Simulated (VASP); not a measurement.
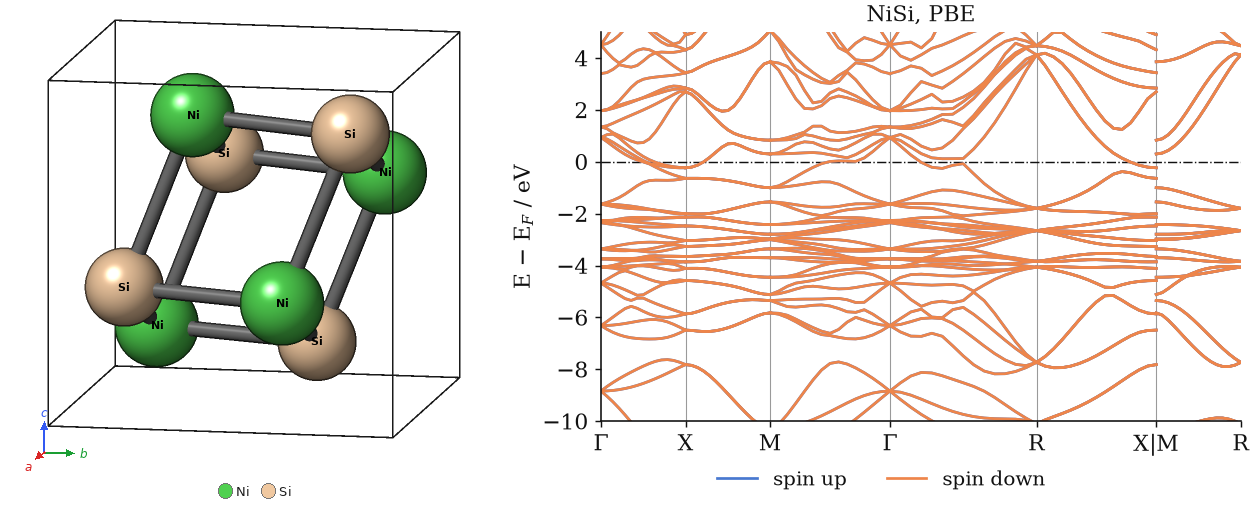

Band structure of NiSi, space group P2_13, 8 atoms in the cell (cubic a = 4.504 Å), beside the structure. Method: PBE, VASP PAW PBE potentials, release 64 (Ni_pv, Si), collinear spin, ferromagnetic start that ends with little or no moment, no spin-orbit coupling, 5×5×5 k mesh, 600 eV cutoff, Fermi-Dirac smearing of 0.05 eV (VASP 6.6.1). Energies are counted from the Fermi level.

A metal: bands cross the Fermi level along this path. At R the nearest levels lie 1.79 eV below and 4.12 eV above the Fermi level.

The k mesh is thin for a metal, so its Fermi level is uncertain by some hundredths of an eV. The cell is a database's computed one. Bands are joined in order of energy, so crossings between the computed points show as kinks or gaps.

Timing: the PBE band structure behind this (8 atoms in its input) took 4.5 min on one MPI rank of Intel Xeon 6975P-C (Granite Rapids). The command was `mpirun -np 1 vasp_std > vasp.out`. The host was shared with other jobs.
